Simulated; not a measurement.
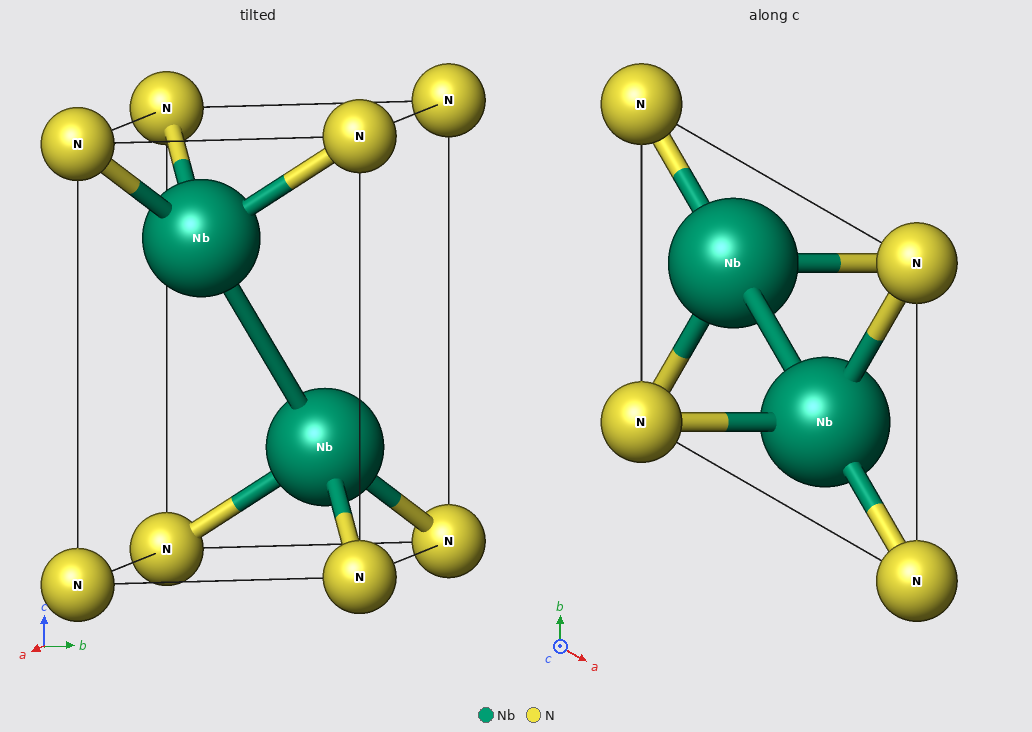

Shown here is a ball-and-stick view of the crystal, taken slightly off an axis and along the c axis. The wireframe shows the conventional unit cell. Cell: a = 3.14 Å, b = 3.14 Å, c = 4.85 Å, α = 90.00°, β = 90.00°, γ = 120.00°.

Origin of the cell: a structure listed in the Materials Project. Earlier steps of the study, as a rule a relaxation of our own, may have changed the cell and positions, so they can lie some per cent off the listed ones. An electronic-structure calculation with the program was run on it.

Give a description of the structure.

Answer. Chemical formula Nb₂N. It belongs to space group P-3m1 (No. 164) and has a primitive hexagonal lattice. One cell contains 2 Nb, 1 N, 3 atoms in all. Numbers of contacts at bonding distance: Nb 15 and N 6.

Results below were computed with DFT PBE, scalar-relativistic, plane waves, PAW; the settings were plane waves to 420 eV, an 18×18×10 k-point grid, Gaussian smearing of 0.1 eV, no spin polarisation.

Metal or not?

Answer. No gap: in this calculation bands cross the Fermi level.

How are the electrons shared out in a Bader analysis?

Answer. Nb +0.85 e; N -1.70 e.

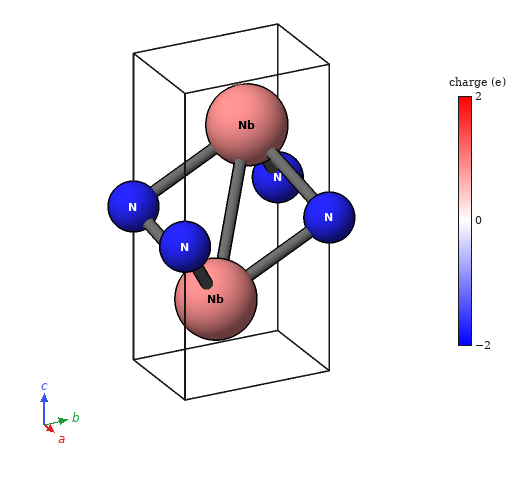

The atoms coloured by those charges. The run's cell of 3 atoms is drawn, so axes and origin can differ from the first picture.

Can this geometry be taken as optimised?

Answer. Yes. All forces vanish to within 0.01 eV/Å. The pressure is 0.0 GPa, close to zero.

Timing: the PBE single point behind this (3 atoms in its input) took 50 s on one thread of Arm Neoverse V2, with a peak memory of 0.59 GiB. The command was `dft run input.yaml --threads 1 --pin off --max-ram 2560MiB --backend cpu --events-out ev --progress --plain --runs-dir out`. The host was shared, and the program was a development build.
